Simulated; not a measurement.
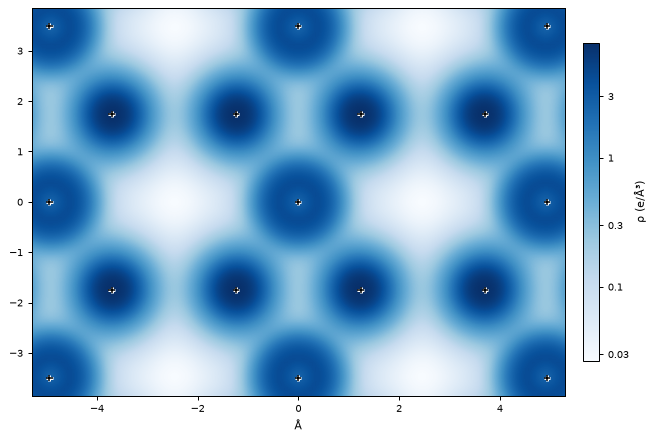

The valence charge density (pseudo) on a plane through atoms (crosses mark nuclei in the plane).

These are results of DFT, LDA, PAW with the program's default frozen-core files, scalar-relativistic; relaxation of cell and atoms, not measurements.

Candidates:
A. ZnS, a = 3.57 Å, b = 3.57 Å, c = 5.91 Å, α = 90.00°, β = 90.00°, γ = 120.00°. Space group P6₃mc; computed pressure about 15 GPa in this cell.
B. GaN, a = 4.44 Å, b = 4.44 Å, c = 4.44 Å, α = 90.00°, β = 90.00°, γ = 90.00°. Space group F-43m; a cell that goes back to a database of computed crystals (as listed there, or changed since), not necessarily the ambient phase.
C. ZrO$_{2}$, a = 4.94 Å, b = 4.94 Å, c = 4.94 Å, α = 90.00°, β = 90.00°, γ = 90.00°. Space group Fm-3m; computed pressure about 15 GPa in this cell.

Which candidate gave the map?

Candidate C: ZrO$_{2}$ on the (101) plane of the conventional cell, which holds Zr and O. Zr–O (2.14 Å): the density is about 0.61 e/Å³ at the midpoint.

Run times: 3 timed runs behind this (LDA relaxation; inputs of 2 to 4 atoms) took 4.6 to 16 s of wall time each, on one thread of Intel Xeon Platinum 8488C (Sapphire Rapids). The hosts were shared with other jobs. The program was a development build.
